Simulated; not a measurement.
## Electronic structure of Zn16HS16 (cell with a defect) in real space

Input file:

```
crystal:
  lattice:
    - [-5.4423087469, -5.4423087469, 5.4423087469]
    - [5.4423087469, 5.4423087469, 5.4423087469]
    - [-5.4423087469, 5.4423087469, -5.4423087469]
  atoms:
    - { symbol: Zn, position: [0.25, 0.5, 0.25], spin: 0.091 }
    - { symbol: Zn, position: [0.5, 0.5, 0.0] }
    - { symbol: Zn, position: [0.25, 0.75, 0.0], spin: 0.091 }
    - { symbol: Zn, position: [0.75, 0.5, 0.75], spin: 0.091 }
    - { symbol: Zn, position: [0.5, 0.75, 0.75] }
    - { symbol: Zn, position: [0.25, 0.0, 0.75] }
    - { symbol: Zn, position: [0.0, 0.5, 0.5] }
    - { symbol: Zn, position: [0.75, 0.75, 0.5] }
    - { symbol: Zn, position: [0.5, 0.0, 0.5] }
    - { symbol: Zn, position: [0.25, 0.25, 0.5] }
    - { symbol: Zn, position: [0.0, 0.75, 0.25], spin: 0.091 }
    - { symbol: Zn, position: [0.75, 0.0, 0.25] }
    - { symbol: Zn, position: [0.5, 0.25, 0.25] }
    - { symbol: Zn, position: [0.0, 0.0, 0.0] }
    - { symbol: Zn, position: [0.75, 0.25, 0.0], spin: 0.091 }
    - { symbol: Zn, position: [0.0, 0.25, 0.75], spin: 0.091 }
    - { symbol: S, position: [0.0, 0.25, 0.0], spin: 0.091 }
    - { symbol: S, position: [0.25, 0.25, 0.75] }
    - { symbol: S, position: [0.0, 0.5, 0.75], spin: 0.091 }
    - { symbol: S, position: [0.5, 0.25, 0.5] }
    - { symbol: S, position: [0.25, 0.5, 0.5] }
    - { symbol: S, position: [0.0, 0.75, 0.5] }
    - { symbol: S, position: [0.75, 0.25, 0.25] }
    - { symbol: S, position: [0.5, 0.5, 0.25] }
    - { symbol: S, position: [0.25, 0.75, 0.25], spin: 0.091 }
    - { symbol: S, position: [0.0, 0.0, 0.25] }
    - { symbol: S, position: [0.75, 0.5, 0.0], spin: 0.091 }
    - { symbol: S, position: [0.5, 0.75, 0.0] }
    - { symbol: S, position: [0.25, 0.0, 0.0] }
    - { symbol: S, position: [0.75, 0.75, 0.75] }
    - { symbol: S, position: [0.5, 0.0, 0.75] }
    - { symbol: S, position: [0.75, 0.0, 0.5] }
    - { symbol: H, position: [0.0, 0.5, 0.0], spin: 0.091 }
  host:
    lattice:
      - [0.0, 2.7211543734, 2.7211543734]
      - [2.7211543734, 0.0, 2.7211543734]
      - [2.7211543734, 2.7211543734, 0.0]
    atoms:
      - { symbol: Zn, position: [0.0, 0.0, 0.0] }
      - { symbol: S, position: [0.25, 0.25, 0.25] }
basis:
  ecutwfc: 420
  xc_grid: 2
kpoints:
  mp_grid: { grid: [2, 2, 2], shift: [0.5, 0.5, 0.5] }
hamiltonian:
  xc: pbe
scf:
  occupations: { method: gaussian, width: 0.01 }
output:
  forces: true
  stress: false
  eigenvalues: true
  populations: true
  charged_corrections:
    defect_position: [0.0, 0.5, 0.0]
    epsilon: [[9.3732, 0.0, 0.0], [0.0, 9.3732, 0.0], [0.0, 0.0, 9.3732]]
  write_density: true
  write_potential: true
  elf: true
  volumetric_format: npy
magnetization:
  spin_polarized: true
relax:
  adjacent_minimum: "off"
  f_tol: 0.025
  max_steps: 45
```

Launched as:

```sh
dft run input.yaml --threads 4 --pin off --max-ram 6144MiB --backend cpu --events-out ev --progress --plain --runs-dir out
```

The fields are those of the relaxed geometry.

Spin-polarised.

The calculation used DFT PBE, scalar-relativistic, plane waves, PAW.

The density is the valence pseudo-density of a PAW calculation; it isn't the true density close to the nuclei.

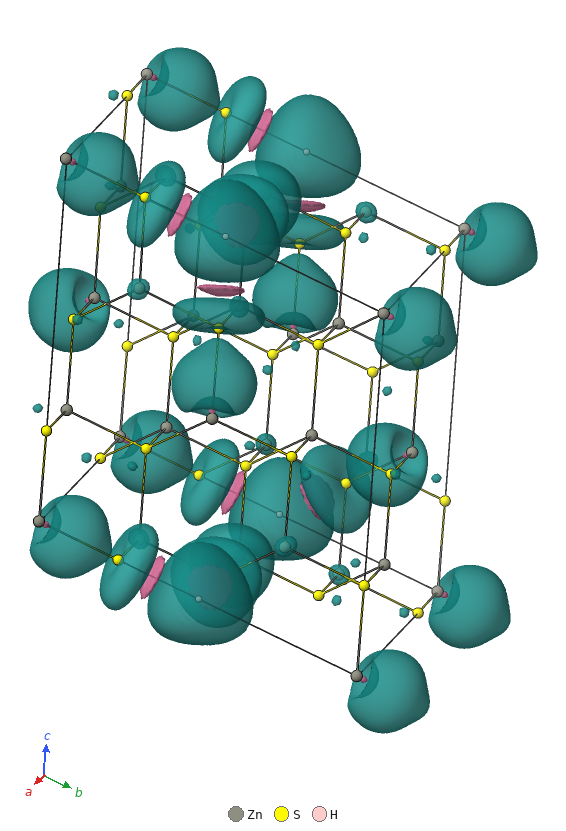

Figure 1. Isosurfaces of the spin density at +0.003 (teal) and −0.003 e/Å³ (pink), seen slightly off an axis. Sticks mark near contacts.

Describe the spin distribution.

The largest spin moments sit on H: +0.6 μB in one cell of 33 atoms: with much of the spin spread outside that site. The cell of the calculation (33 atoms) carries 1.0 μB of net spin moment.

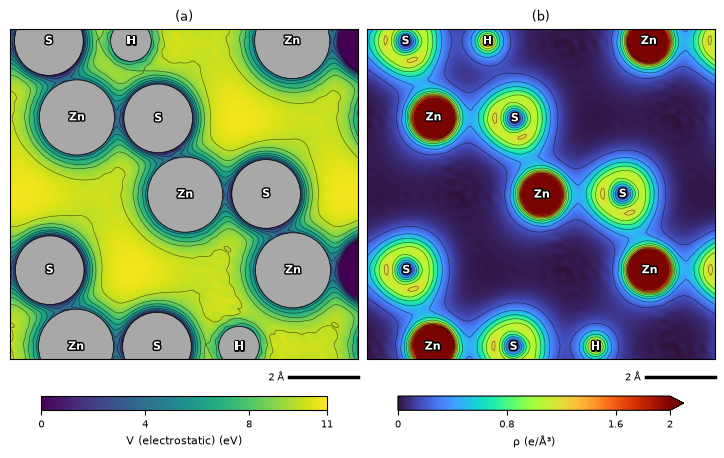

Figure 2. (a) electrostatic potential energy of an electron; (b) valence pseudo-density on the (001) plane of the calculation cell. Grey discs cover the atomic cores in the potential map.

Interpret the plot.

- Atoms in the plane: Zn, S and H.
- Zn–S (2.35 Å): ρ at the midpoint is about 0.5 e/Å³.
- S–H (2.38 Å): ρ at the midpoint is about 0.27 e/Å³.
- The density dies away to nearly zero in the voids.
- Outside the cores the potential energy rises away from the atoms and is highest about 2.3 Å from the nearest atoms; its zero is arbitrary.

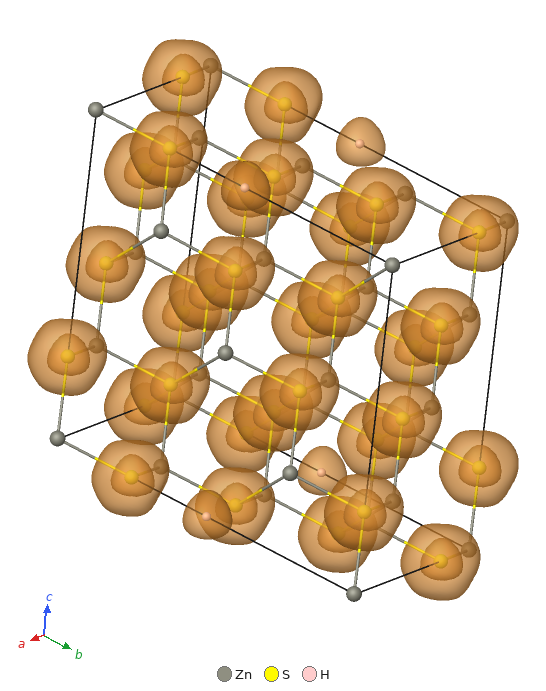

Figure 3. Isosurface of the ELF at 0.75 (orange), seen slightly off an axis. Core shells and regions of very low density are left out. Sticks mark near contacts.

What do the ELF domains correspond to?

The ELF exceeds this value in one region around a hydrogen nucleus and 16 regions wrapped around S (the valence shell of each), counted in one cell of 33 atoms. Regions shared between cells count once.


Zn–S (2.35 Å): the ELF peaks at about 0.90 in the valence shell of S, 0.9 Å from its nucleus, and is about 0.55 at the midpoint. S–H (2.38 Å): the ELF climbs to about 1 towards the hydrogen, as it does in any bond to H.

Metal or insulator at this level of theory?

It is gapped, with a Kohn–Sham gap of 1.5 eV on the k-point mesh (the band edges may lie off the mesh, which would make the gap smaller).

Run time: a run of the PBE relaxation behind this (33 atoms in its input) took 78 s of wall time on 4 threads of Arm Neoverse V2, with a peak memory of 2.3 GiB. The machine was shared, so the time is rough. The program was a development build.
